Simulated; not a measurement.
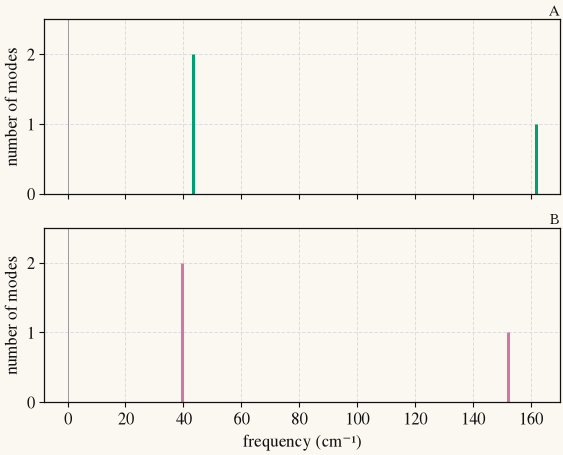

The figure compares two calculations of the zone-centre optical phonon frequencies (the three acoustic modes are left out). The first is for Au, space group P6_3/mmc (No. 194).

Cell as given: a = 2.820 Å, b = 2.820 Å, c = 4.724 Å, α = 90.00°, β = 90.00°, γ = 120.00°; 2 atoms.

Method: harmonic phonon frequencies at the zone centre with atoms at rest in the given cell, without the long-range term of polar modes, the three translations left out, imaginary frequencies are negative; plane waves with PAW datasets, Γ-centred k mesh. Level: LDA, no spin polarisation.

```tsv
setting	value
wave cutoff	420 eV
k mesh	18×18×10
occupations	Fermi–Dirac
smearing width	0.15 eV
volume relative to the relaxed cell	0.98
phonon method	linear response
```

In the second, the cell is expanded by 2.0 % in volume, to 16.60 Å³/atom, with its shape relaxed.

Which of A and B is the second calculation, and what did the change do?

Answer. B. The highest mode falls from 162.0 to 152.1 cm⁻¹ (−6.1 %) and the lowest optical mode falls from 43.4 to 39.6 cm⁻¹ (−8.8 %). The shift of the highest mode amounts to a Grüneisen parameter of 3.12.

For both, limits of the calculation: metal sensitive to the k mesh.

Of two timed runs behind this (LDA phonon), the shorter took 1.8 min of wall time and the longer 1.9 min, on one thread of Arm Neoverse V1. Launch command: `dft run input.yaml --threads 1 --pin off --max-ram 3072MiB --backend cpu --events-out ev --progress --plain --runs-dir out`. The hosts were shared, so the times are rough. The program was a development build.
